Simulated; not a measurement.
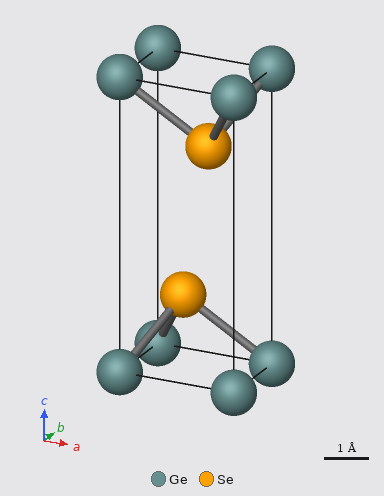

This ball-and-stick model is shown slightly off an axis. Lines trace the edges of the conventional unit cell.

Cell constants: a = 3.63 Å, b = 3.63 Å, c = 6.88 Å, α = 90.00°, β = 90.00°, γ = 120.00°.

Work out the formula from the picture.

Answer. GeSe2. The cell holds 1 Ge, 2 Se, counting shared atoms by their share.

What space-group symmetry does the structure have?

Answer. P-3m1 (No. 164), with Ge on 1a and Se on 2d.

Structure type?

Answer. Cadmium iodide (CdI₂, 1T) type.

What is the coordination of Se?

Answer. Each Se has three Ge in a trigonal pyramidal arrangement at about 2.6 Å.

In how many dimensions do the bonds extend?

Answer. The contacts within bonding distance build GeSe2 layers parallel to (001).

Starting structure: a structure listed in the Materials Project, with elements exchanged, so it need not be a known form of the compound. The picture shows the end point of a geometry optimisation with DFT PBE, scalar-relativistic, plane waves, PAW.

Cost: a run of the PBE cell relaxation behind this (3 atoms in its input) took 76 s on one thread of Intel Xeon Platinum 8488C (Sapphire Rapids), with a peak memory of 0.55 GiB. The host was shared, so the time is rough. The program was a development build.
